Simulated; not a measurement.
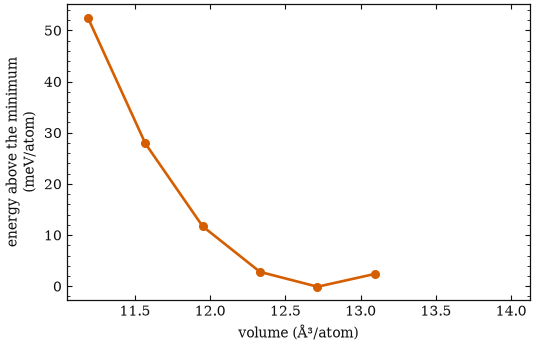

The picture above shows the energy above the minimum against volume for KMgF₃, space group Pm-3m (No. 221).

Cell as given: a = 3.991 Å, b = 3.991 Å, c = 3.991 Å, α = 90.00°, β = 90.00°, γ = 90.00°; 5 atoms.

Calculation: third-order Birch-Murnaghan fit to density functional energies at scaled volumes of the given relaxed cell, shape and atoms relaxed at each volume (as far as symmetry leaves them free); energies count from the fitted minimum; plane waves with PAW datasets, Γ-centred k mesh. Level: PBEsol, no spin polarisation.

wave cutoff 420 eV; k mesh 6×6×6; occupations Gaussian; smearing width 0.02 eV.

The points at volume 13.475 Å³/atom and 13.984 Å³/atom are left out of the plot. What values does the calculation give there?

| volume (Å³/atom) | energy above the minimum (meV/atom) |
| --- | --- |
| 13.475 | 9.1 |
| 13.984 | 23.8 |

Run times: 8 of the runs behind this (inputs of 5 atoms) took 1.1 to 2.2 s of wall time each (median 1.3 s), on 2 to 4 threads of Intel Xeon 6975P-C (Granite Rapids) or Intel Xeon Platinum 8375C (Ice Lake). The hosts were shared, and the program was a development build.
